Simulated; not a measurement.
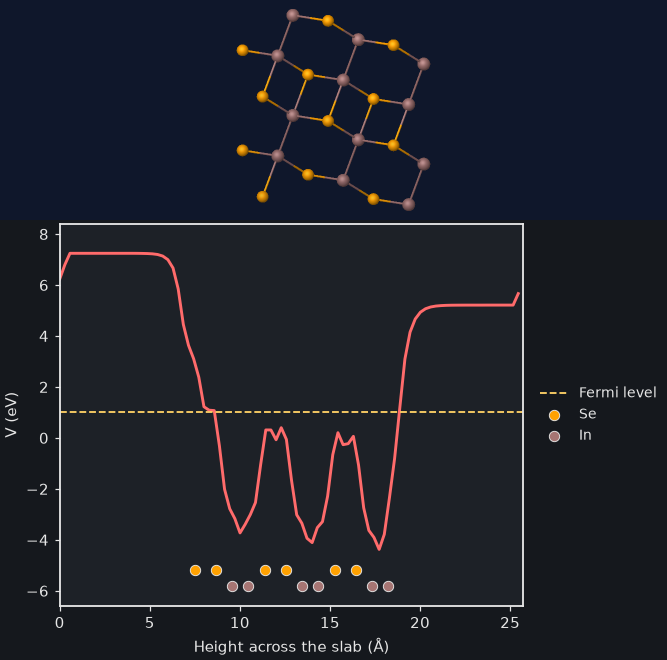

What does the plot show?

Plane-averaged electrostatic potential energy of an electron across the slab; circles at the bottom mark the heights of the atoms. The structure is drawn too. System: a (110) slab cut from InSe (C2/m), unrelaxed, ended by In above and Se below, 12 atoms in the cell. Computed with an electronic-structure code: DFT PBE+D3(BJ), scalar-relativistic, plane waves, PAW, no spin polarisation, 8×6×1 k mesh, 420 eV cutoff, Gaussian smearing of 0.05 eV.

The work function is 4.19 eV at the right face and 6.22 eV at the left. The vacuum level is 2.03 eV higher at the left than at the right, so the slab carries a dipole along its normal; the ramp in the vacuum, at or near the edge of the plot, is the dipole correction that keeps each side flat. The outermost atoms are 10.7 Å apart, which leaves 15.0 Å of vacuum in a cell 25.7 Å high.

The atoms aren't at rest in this cell (largest force 1.3 eV/Å), so the relaxed material can differ.

Run time: the PBE+D3(BJ) single point behind this (12 atoms in its input) needed 3.1 min of wall time on one thread of Intel Xeon Platinum 8488C (Sapphire Rapids), with a peak memory of 1.6 GiB. The host was shared with other jobs. The program was a development build.
